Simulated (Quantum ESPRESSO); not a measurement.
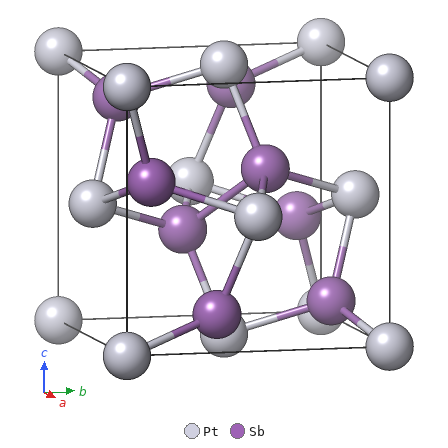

System: Sb₂Pt, space group Pa-3 (No. 205). The picture shows the conventional cell.

Input file:
```
&CONTROL
  calculation = 'scf'
  prefix = 'pwscf'
  outdir = './tmp'
  pseudo_dir = './pseudo'
  tstress = .true.
  disk_io = 'nowf'
/
&SYSTEM
  ibrav = 0
  nat = 12
  ntyp = 2
  ecutwfc = 55
  ecutrho = 440
  nbnd = 115
  occupations = 'smearing'
  smearing = 'fd'
  degauss = 0.00367493
/
&ELECTRONS
  conv_thr = 2.4d-09
  electron_maxstep = 120
  mixing_beta = 0.5
/
ATOMIC_SPECIES
Pt   195.0840 pt_pbe_v1.4.uspp.F.UPF
Sb   121.7600 sb_pbe_v1.4.uspp.F.UPF
CELL_PARAMETERS angstrom
   6.4423000000    0.0000000000    0.0000000000
   0.0000000000    6.4423000000    0.0000000000
   0.0000000000    0.0000000000    6.4423000000
ATOMIC_POSITIONS crystal
Pt     0.0000000000    0.5000000000    0.5000000000
Pt     0.5000000000    0.5000000000    0.0000000000
Pt     0.5000000000    0.0000000000    0.5000000000
Pt     0.0000000000    0.0000000000    0.0000000000
Sb     0.3753000000    0.1247000000    0.8753000000
Sb     0.1247000000    0.8753000000    0.3753000000
Sb     0.8753000000    0.3753000000    0.1247000000
Sb     0.6247000000    0.6247000000    0.6247000000
Sb     0.6247000000    0.8753000000    0.1247000000
Sb     0.8753000000    0.1247000000    0.6247000000
Sb     0.1247000000    0.6247000000    0.8753000000
Sb     0.3753000000    0.3753000000    0.3753000000
K_POINTS automatic
4 4 4 0 0 0
```

Launched with:
```bash
OMP_NUM_THREADS=1 mpirun -n 2 pw.x -nk 2 -in pw.in > pw.out
```

Computed with Quantum ESPRESSO 7.5: plane-wave DFT, no spin polarisation; energies at scaled volumes of the given cell, shape and fractions fixed, counted from the fit's minimum, third-order Birch-Murnaghan fit. Level: PBE.

```tsv
setting	value
k mesh	4×4×4
occupations	Fermi–Dirac
smearing width	0.05 eV
potentials	SSSP 1.3 efficiency PBE
wave cutoff	748.3 eV
density cutoff	5987 eV
```

Predict the energy and pressure against volume. The volume takes the values 20.94, 21.39, 21.84, 22.28, 22.73, 23.17, 23.62 Å³/atom.

A third-order Birch–Murnaghan fit gives V0 = 23.51 Å³/atom, B0 = 104 GPa and B′ = 4.9. The energy falls from 115 meV/atom at volume 20.94 Å³/atom to 0 meV/atom at 23.62 Å³/atom. The pressure falls from 16.03 GPa at volume 20.94 Å³/atom to −0.54 GPa at 23.62 Å³/atom, and changes sign near 23.50 Å³/atom.

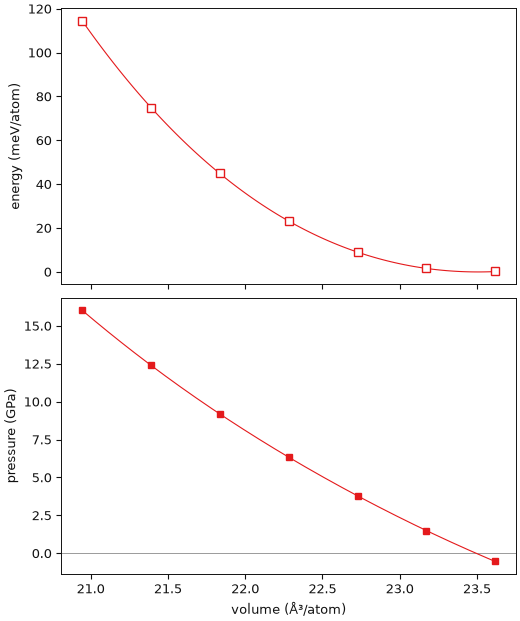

Limits of the calculation: spin-orbit coupling left out, heavy elements.

The PBE equation of state behind this (12 atoms in its input) took 34 min of wall time on 2 MPI ranks of Intel Xeon Platinum 8259CL (Skylake/Cascade Lake). The host was shared, so the time is rough.
